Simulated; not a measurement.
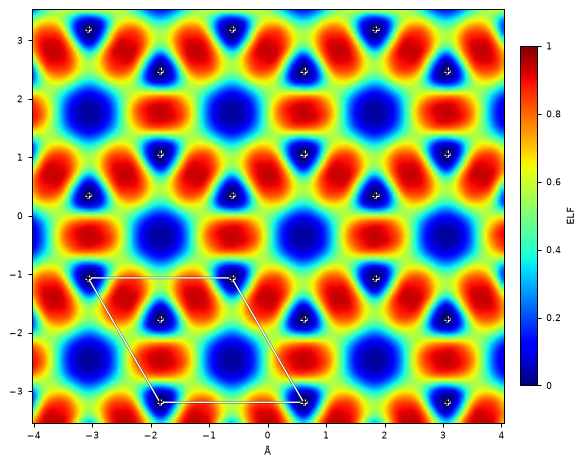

The ELF on a plane through atoms (crosses mark nuclei in the plane).

These are results of DFT r2SCAN, scalar-relativistic, plane waves, PAW, not measurements.

Candidates:
A. ScAs, a = 5.36 Å, b = 5.36 Å, c = 5.36 Å, α = 90.00°, β = 90.00°, γ = 90.00°. Space group Fm-3m; changed on purpose from its base cell (volume × 0.94); computed pressure about 6 GPa in this cell.
B. SnP, a = 5.49 Å, b = 5.49 Å, c = 5.49 Å, α = 90.00°, β = 90.00°, γ = 90.00°. Space group Fm-3m; a structure from a database of computed crystals, not necessarily the ambient phase; changed on purpose from its base cell (volume × 0.97); computed pressure about 3 GPa in this cell; computed without spin polarisation.
C. C, a = 2.46 Å, b = 2.46 Å, c = 10.84 Å, α = 90.00°, β = 90.00°, γ = 120.00°. Space group R-3m; changed on purpose from its base cell (volume × 1.03, shape and atoms relaxed).

Q: Which candidate gave the map?

A: Candidate C: C on the (001) plane of the conventional cell, which holds C. C–C (1.42 Å): the ELF peaks at about 0.95 between the atoms: a covalent bond.

Wall times with 2 atoms in the input: r2SCAN single point (2 runs), 10 to 11 s each; r2SCAN fixed-volume relaxation, 65 s. They ran on one thread (processor not recorded). This isn't a like-for-like benchmark. The program was a development build.
